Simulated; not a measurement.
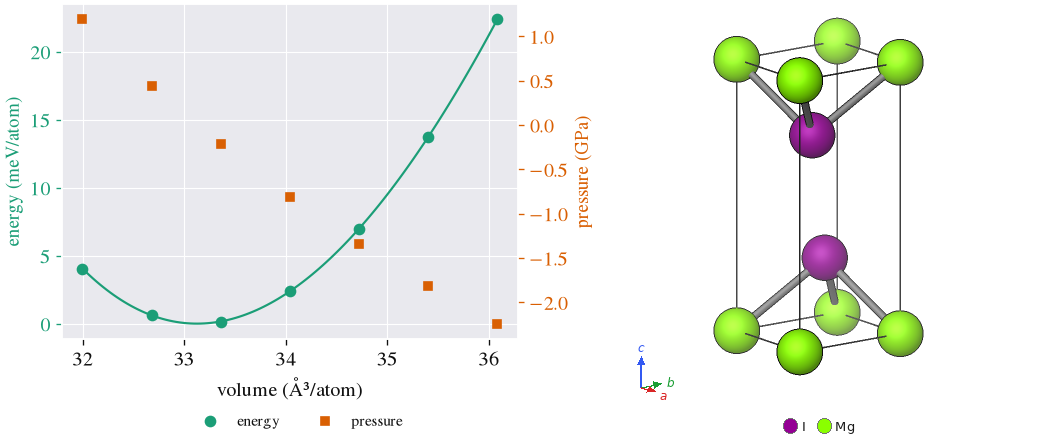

The picture above shows the energy and pressure against volume for MgI₂, space group P-3m1 (No. 164). The conventional cell is drawn beside the plot.

The given structure:
```xyz
3
Lattice="4.1400 0.0000 0.0000 -2.0700 3.5853 0.0000 0.0000 0.0000 6.8800" Properties=species:S:1:pos:R:3 pbc="T T T"
I     2.0700    1.1951    5.1600
I     0.0000    2.3902    1.7200
Mg    0.0000    0.0000    0.0000
```

Calculation: plane-wave DFT, no spin polarisation; energies at scaled volumes of the given cell, shape and fractions fixed, counted from the fit's minimum, third-order Birch-Murnaghan fit. Level: PBEsol.

```
       setting        value
        k mesh        8×8×4
   occupations  Fermi–Dirac
smearing width      0.05 eV
    potentials   built-in PAW
   wave cutoff       420 eV
density cutoff      1680 eV
```

Question: What equilibrium volume and bulk modulus follow from the curve?

Answer: A third-order Birch–Murnaghan fit gives V0 = 33.13 Å³/atom, B0 = 31.7 GPa and B′ = 4.5.

Question: Read off the course of the pressure.

Answer: It falls from 1.19 GPa at volume 32.00 Å³/atom to −2.24 GPa at 36.08 Å³/atom, and changes sign near 33.13 Å³/atom.

Keep in mind: the atomic fractions, and in a volume scan the shape, are frozen while scaling, which makes layered, chain and framework solids too stiff.

The PBEsol equation of state behind this (3 atoms in its input) needed 92 s of wall time on 2 threads of Intel Xeon at 2.5 GHz (Skylake/Cascade Lake). The host was shared with other jobs. The program was a development build.
